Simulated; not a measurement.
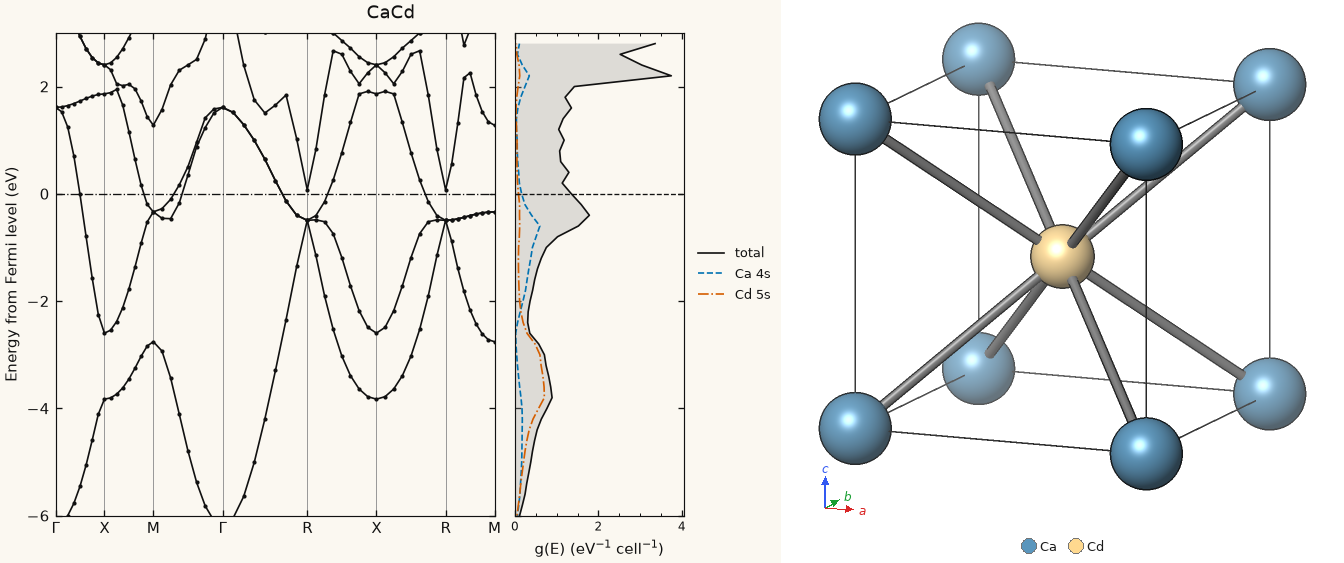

Band structure and density of states of CaCd, space group Pm-3m, 2 atoms in the cell, beside the structure. Level of theory: DFT, PBEsol, all-electron LAPW, scalar-relativistic, no spin polarisation, 10×10×10 k mesh, Fermi-Dirac smearing of 0.05 eV. Energies are counted from the Fermi level. The path runs straight from each named point to the next. The partial curves are projected on atomic shells; they sum to less than the total at higher energies, where shells without a projector contribute.

A metal: 2 bands cross the Fermi level along this path. At M the nearest levels lie 0.34 eV below and 1.28 eV above the Fermi level. The density of states at the Fermi level is about 1.4 per eV and cell (mean within 0.25 eV), or 0.68 per atom.

Run time: the run behind this (2 atoms in its input) took 15 s (wall time) on one thread (processor not recorded). The program was a development build.
